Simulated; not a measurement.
## Phonon calculation, with input and output: AlGa₃N₄ (part 1 of 2)

The run: phonon calculation of AlGa₃N₄ (P-43m, 8 atoms in the cell). Method and program: DFT PBEsol, scalar-relativistic, plane waves, PAW, no spin polarisation.

The structure derives from a Materials Project entry. It belongs to a series of runs on one base structure; here: phonon dispersion, density of states and thermodynamics. Figures and captions count atoms from 1; the log counts them from 0 in places.

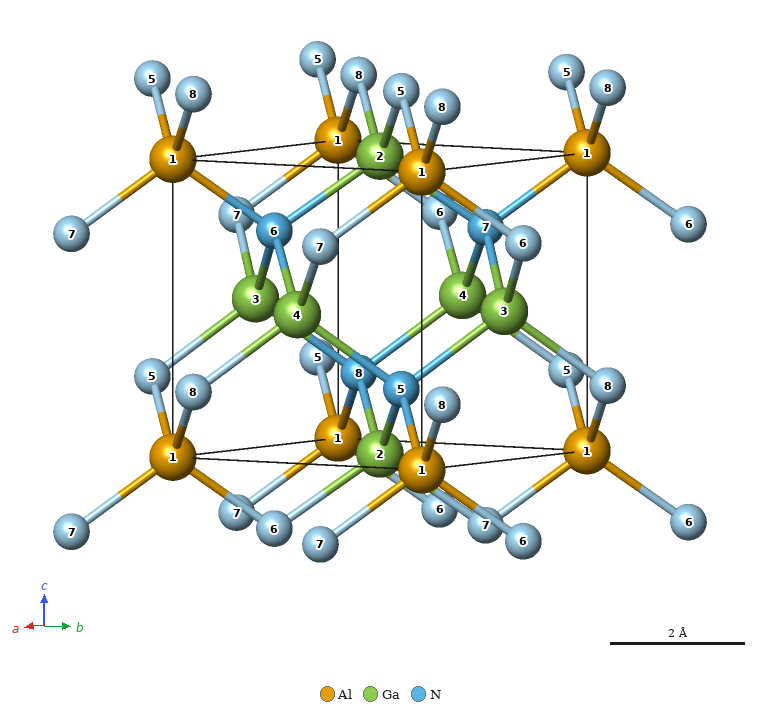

The structure (ball-and-stick view of the cell of the calculation, seen at an oblique angle; neighbours outside the cell are drawn fainter; atoms are numbered from 1 in the order of the input). An atom can appear more than once, as a periodic image. Near neighbours in the periodic cell (some may lie outside the picture): Al has 4 N at 1.90 Å; Ga has 4 N at 1.95 Å; N has 1 Al at 1.90 Å and 3 Ga at 1.95 Å.

**Input**
```yaml
crystal:
  lattice:
    - [4.4675724158, 0.0, 0.0]
    - [0.0, 4.4675724158, 0.0]
    - [0.0, 0.0, 4.4675724158]
  atoms:
    - { symbol: Al, position: [0.0, 0.0, 0.0] }
    - { symbol: Ga, position: [0.5, 0.5, 0.0] }
    - { symbol: Ga, position: [0.5, 0.0, 0.5] }
    - { symbol: Ga, position: [0.0, 0.5, 0.5] }
    - { symbol: "N", position: [0.7550308527, 0.7550308527, 0.2449691473] }
    - { symbol: "N", position: [0.7550308527, 0.2449691473, 0.7550308527] }
    - { symbol: "N", position: [0.2449691473, 0.7550308527, 0.7550308527] }
    - { symbol: "N", position: [0.2449691473, 0.2449691473, 0.2449691473] }
basis:
  ecutwfc: 420
kpoints:
  mp_grid: { grid: [6, 6, 6] }
hamiltonian:
  xc: pbesol
scf:
  occupations: { method: fixed }
output:
  eigenvalues: true
phonons:
  method: dfpt
  dielectric: true
  rigid_motions: translations
  eigenvectors: true
  qmesh: [2, 2, 2]
  temperatures: { t_max: 1000, t_step: 100 }
  qpath:
    path:
      - [[0.0, 0.0, 0.0], [0.0, 0.5, 0.0], [0.5, 0.5, 0.0], [0.0, 0.0, 0.0], [0.5, 0.5, 0.5], [0.0, 0.5, 0.0]]
      - [[0.5, 0.5, 0.5], [0.5, 0.5, 0.0]]
    npoints: 8
```

Machine: 4 threads of Intel Xeon (Granite Rapids), 32 GiB of memory available, shared host.

Command:
```bash
dft run input.yaml --threads 4 --pin off --max-ram 12288MiB --backend cpu --events-out ev --progress --plain --runs-dir out
```

**What the program printed**
```
Warning: phonons: the dynamical matrix that this run interpolates holds no multipole term above the dipole-dipole one, and a site of this crystal is no centre of inversion, so its interpolated transverse optical and acoustic branches and sound speeds can stay off near Gamma, and the density of states and the thermodynamics with them. What a run solves at a wave vector of phonons.qpoints, Gamma apart, where the deck admits one, is free of this, and under fd what a larger phonons.supercell samples
Engine: dft, x86_64-unknown-linux-gnu
Pseudopotentials: kind: paw
Pseudopotential: Al, paw, valence charge 3, recommended cutoff 420 eV (normal), Al.paw
Pseudopotential: Ga, paw, valence charge 13, recommended cutoff 420 eV (normal), Ga.paw
Pseudopotential: N, paw, valence charge 5, recommended cutoff 420 eV (normal), N.paw
Functional definition: PBEsol
  exchange = pbesol_x
  correlation = pbesol_c
Crystal: 8 atoms, lattice volume = 89.169 Å³
Basis set: ecut = 420 eV, 1743 PW (Γ), exchange–correlation on 60×60×60 points (8 copies of the dense FFT grid, shifted against one another)
Bands: 39, of which v1, the nominal top of the filled ones, is band 31 counted from 1 (30 counted from 0)
Symmetry: 24 space group operations
k-points: 112 of 216 (irreducible under 1 space group operation, time reversal used)
Non-local potential: Al, projectors of the file, l = 0: 2, l = 1: 2, l = 2: 1
Non-local potential: Ga, projectors of the file, l = 0: 2, l = 1: 2, l = 2: 3, l = 3: 1
Non-local potential: N, projectors of the file, l = 0: 2, l = 1: 2, l = 2: 1
PAW form: soft (Blöchl's): semilocal exchange-correlation on the pseudo side does not see the compensation charge
PAW frozen core: Al, regenerated for the run's functional, and the local potential with it (the file was generated under x = pbe(κ = 0.804, μ = 0.2195149727645171), c = pbe(β = 0.06672455060314922))
PAW frozen core: Ga, regenerated for the run's functional, and the local potential with it (the file was generated under x = pbe(κ = 0.804, μ = 0.2195149727645171), c = pbe(β = 0.06672455060314922))
PAW frozen core: N, regenerated for the run's functional, and the local potential with it (the file was generated under x = pbe(κ = 0.804, μ = 0.2195149727645171), c = pbe(β = 0.06672455060314922))
PAW one-centre angular grid: Al, 110 points (default); XC on 64 Gauss nodes
PAW one-centre angular grid: Ga, 590 points (default); XC on 64 Gauss nodes
PAW one-centre angular grid: N, 110 points (default); XC on 64 Gauss nodes
Initial density: superposition of atomic densities (neutral atoms: chi_scale 0, normalization atom), corrected by the library's trained network
Initial wavefunctions: pseudopotential atomic-orbital guess
Functional: x = pbesol(κ = 0.804, μ = 0.12345679012345678), c = pbesol(β = 0.046)
SCF iter   1: F=—  HF=-13274.444851 eV  |F-HF|=—  |Δ(HF+E_count)|=         —  Δρ=1.18e-2  dr2=1.23e-1  ethr=1.77e-3  ⟨swp⟩=5.1  Hψ=14786  notcnv=0  defer=584
preconditioner: auto → Resta (q_TF=auto, 2.568 Å⁻¹)  ε∞=4.7  [insulator: Δε(μ)=2.204 eV  Ē_g=16.097 eV  n_scr=26 (ndim 8)  ℏωp=31.0 eV  f_vac=0.000  ε∞_Penn≈4.7]
SCF iter   2: F=—  HF=-13274.409873 eV  |F-HF|=—  |Δ(HF+E_count)|=   3.50e-2  Δρ=1.82e-3  dr2=2.94e-3  ethr=1.98e-4  ⟨swp⟩=2.0  Hψ=6469  notcnv=0  defer=652
SCF iter   3: F=—  HF=-13274.409411 eV  |F-HF|=—  |Δ(HF+E_count)|=   4.61e-4  Δρ=8.65e-4  dr2=5.80e-4  ethr=4.75e-6  ⟨swp⟩=2.1  Hψ=5759  notcnv=0  defer=652
SCF iter   4: F=—  HF=-13274.409402 eV  |F-HF|=—  |Δ(HF+E_count)|=   8.99e-6  Δρ=2.07e-4  dr2=3.70e-5  ethr=9.36e-7  ⟨swp⟩=3.0  Hψ=8425  notcnv=0  defer=640
SCF iter   5: F=—  HF=-13274.409374 eV  |F-HF|=—  |Δ(HF+E_count)|=   2.81e-5  Δρ=1.11e-4  dr2=6.78e-6  ethr=5.97e-8  ⟨swp⟩=2.0  Hψ=7441  notcnv=0  defer=375
SCF iter   6: F=—  HF=-13274.409378 eV  |F-HF|=—  |Δ(HF+E_count)|=   3.79e-6  Δρ=1.23e-5  dr2=1.03e-7  ethr=1.09e-8  ⟨swp⟩=3.0  Hψ=8044  notcnv=0  defer=373
SCF iter   7: F=—  HF=-13274.409377 eV  |F-HF|=—  |Δ(HF+E_count)|=   4.68e-7  Δρ=2.26e-6  dr2=2.84e-9  ethr=1.67e-10  ⟨swp⟩=2.0  Hψ=5339  notcnv=0  defer=370
SCF iter   8: F=—  HF=-13274.409377 eV  |F-HF|=—  |Δ(HF+E_count)|=   3.50e-9  Δρ=3.95e-7  dr2=1.18e-10  ethr=4.58e-12  ⟨swp⟩=2.4  Hψ=7753  notcnv=0  defer=370
SCF iter   9: F=-13274.409377 eV  HF=-13274.409377 eV  |F-HF|=1.82e-12  |Δ(HF+E_count)|=  8.19e-11  Δρ=6.65e-8  dr2=5.03e-12  ethr=1.00e-12  ⟨swp⟩=11.8  Hψ=23273  notcnv=0
SCF 1 converged in 9 iterations: F = -13274.409377 eV  dr2 = 5.03e-12
  greatest PAW one-centre occupation: 0.995 electrons in one spin orbital (limit 2), on the Ga atom at site 3 (counted from 0), in its partial waves of l = 2
DFPT response loops at Γ: preconditioner auto → Resta (q_TF=auto, 2.568 Å⁻¹)  ε∞=5.1 (no band partly filled); β = 1.00, the filter's whole step (`scf.mixing.beta` (0.50) is not read by the response loops at its default; to damp them type it under 1.00, their step now; it binds the ground state too); Broyden in place of MSR1
── the response to a field inside a basis, on 6×6×6 k-points: an SCF that follows is theirs, and a resumed run solves both again ──
Bands: 32, of which v1, the nominal top of the filled ones, is band 31 counted from 1 (30 counted from 0)
k-points: 10 of 216 (time reversal used)
Initial density: handed on by an earlier stage of this run
Initial wavefunctions: pseudopotential atomic-orbital guess (no wavefunctions were taken with the density)
Eigensolver: Dense (10 Hₖ)
SCF iter   1: F=—  HF=-13274.321489 eV  |F-HF|=—  |Δ(HF+E_count)|=         —  Δρ=4.67e-4  dr2=6.49e-5  ethr=1.00e-1
preconditioner: auto → Resta (q_TF=auto, 2.568 Å⁻¹)  ε∞=5.8  [insulator: Δε(μ)=2.922 eV  Ē_g=14.131 eV  n_scr=26 (ndim 8)  ℏωp=31.0 eV  f_vac=0.000  ε∞_Penn≈5.8]
SCF iter   2: F=—  HF=-13274.321499 eV  |F-HF|=—  |Δ(HF+E_count)|=   9.73e-6  Δρ=2.42e-4  dr2=1.85e-5  ethr=1.05e-7
SCF iter   3: F=—  HF=-13274.321500 eV  |F-HF|=—  |Δ(HF+E_count)|=   1.50e-6  Δρ=4.67e-5  dr2=1.00e-6  ethr=2.98e-8
SCF iter   4: F=-13274.321500 eV  HF=-13274.321500 eV  |F-HF|=3.62e-8  |Δ(HF+E_count)|=   3.67e-7  Δρ=1.05e-5  dr2=3.36e-8  ethr=1.61e-9
SCF 1 converged in 4 iterations: F = -13274.321500 eV  dr2 = 3.36e-8
  greatest PAW one-centre occupation: 0.995 electrons in one spin orbital (limit 2), on the Ga atom at site 1 (counted from 0), in its partial waves of l = 2
DFPT response loops at Γ: preconditioner auto → none (the input reference at scf.mixing.eps_inf says where Resta's filter doesn't serve); β = 0.50; Broyden in place of MSR1
WARN: field response: ε∞ stands inside a basis, on 6×6×6 points; the force constants stand on the 6×6×6 k-mesh, whose period is 11.72 times the interband length at k = (0.0000, 0.0000, 0.0000), direct gap 2.290 eV, under 14: take them and everything formed from them as unconverged, and compare with a denser kpoints.mp_grid
NSCF: frozen V_eff on 20 k-points
NSCF: frozen V_eff on 224 k-points
DFPT response loops at q = (0, 0, -0.5) (fractional): preconditioner auto → Resta (q_TF=auto, 2.568 Å⁻¹)  ε∞=5.1 (no band partly filled); β = 1.00, the filter's whole step (`scf.mixing.beta` (0.50) is not read by the response loops at its default; to damp them type it under 1.00, their step now; it binds the ground state too); Broyden in place of MSR1
NSCF: frozen V_eff on 224 k-points
DFPT response loops at q = (0, -0.5, -0.5) (fractional): mixed as the last ones told, above
NSCF: frozen V_eff on 224 k-points
DFPT response loops at q = (-0.5, -0.5, -0.5) (fractional): mixed as the last ones told, above
SCF converged after 9 iterations
Free energy (F): -13274.409377 eV
Harris-Foulkes:  -13274.409377 eV  (|F-HF|=1.82e-12)
Internal energy: -13274.409377 eV  (E = F + TS)
E sigma→0 (E₀):  -13274.409377 eV
Fermi energy:    8.906013 eV
--- Per-component energies (eV) ---
  E_band       = -19.259007
  E_kinetic    = 898.558665
  E_local      = -6509.978522  (includes V_loc(G=0)·N_el)
  E_nonlocal   = 1482.087564
  E_hartree    = 2976.695277
  E_xc         = -483.706127
  E_vxc        = -508.979827  (∫ρ·V_xc dr)
  E_paw        = -6805.493611  (= ΣΔE_a)
  E_vpaw       = -1334.337690  (= ΣTr[D̂ρ^β])
  E_aug_tail   = 0.000173  (compensation charges beyond the density's cutoff)
  E_ewald      = -4835.293263
  E_core_change = 2.720468  (= ΣΔE_core)
  E_smearing   = -0.000000  (= −TS)
  E_closure    = -0.000000  (closes the sum)
  Σ components = -13274.409377   (vs F -13274.409377, Δ=0.00e0)
--- Band table (eV; the first three rows and the last of 112) ---
  k-point 0: bands = ["-6.7740", "-5.5218", "-5.5218", "-5.5218", "-4.2865", "-4.2657", "-4.2657", "-4.2657", "-4.1861", "-4.1861", "-4.0504", "-4.0504", "-4.0504", "-4.0117", "-4.0117", "-3.9520", "-2.5336", "-2.5336", "-2.5336", "2.8198", "2.8198", "3.6218", "6.4245", "6.4245", "6.4245", "6.4305", "6.4305", "6.4305", "8.9060", "8.9060", "8.9060", "11.1960", "12.2389", "12.2389", "12.2389", "15.3503", "15.3503", "17.2896", "19.6669"]
  k-point 1: bands = ["-6.6621", "-5.5565", "-5.5233", "-5.5233", "-4.2816", "-4.2627", "-4.2627", "-4.2403", "-4.1807", "-4.1728", "-4.0810", "-4.0810", "-4.0493", "-4.0236", "-4.0115", "-3.9614", "-2.8278", "-2.4750", "-2.4750", "2.9358", "3.1168", "3.8164", "6.1143", "6.1476", "6.1476", "6.2079", "6.5690", "6.5690", "8.1776", "8.7179", "8.7179", "11.9457", "12.5538", "12.8280", "12.8280", "15.5716", "15.8425", "17.5657", "19.1299"]
```

Time and hardware: the PBEsol phonon run behind this took 1.9 min on 4 threads of Intel Xeon 6975P-C (Granite Rapids). The machine was shared with other jobs. The program was a development build.
